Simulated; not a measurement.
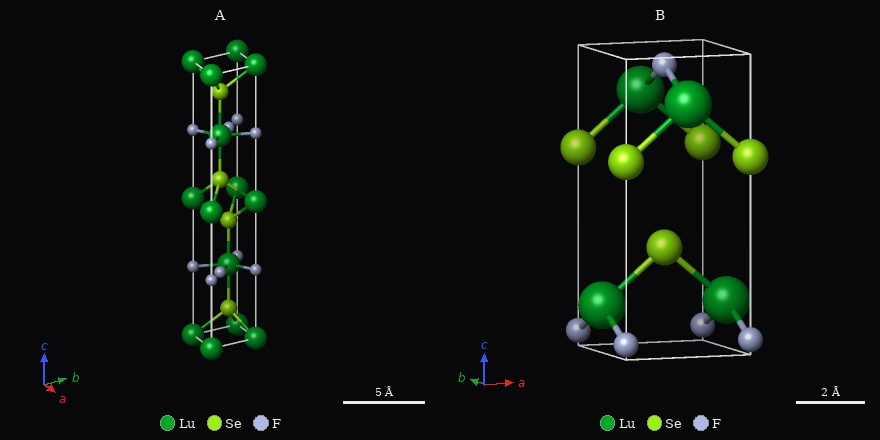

Two structures of LuSeF, each relaxed to rest (conventional cells in solid outline, small ones repeated, not to one scale). Method: DFT, PBEsol, plane waves, PAW, without spin polarisation.

**State the structure in each panel.**

A: 12 atoms a cell on a primitive hexagonal lattice, P6_3/mmc. B: 6 atoms a cell on a primitive orthorhombic lattice, Pmmn.

**Which of the two does the method prefer?**

A is lower, by 437 meV/atom at this level of theory (energies at zero smearing). Volumes: A 19.8, B 23.4 Å³/atom.

One or both may be structure types tried for this composition rather than known phases.

Timing: of two timed runs behind this (PBEsol relaxation), the shorter took 64 s of wall time and the longer 6.1 min, on 2 to 4 threads of AMD EPYC (Zen 3) or Arm Neoverse V2. Shared hosts; development build.
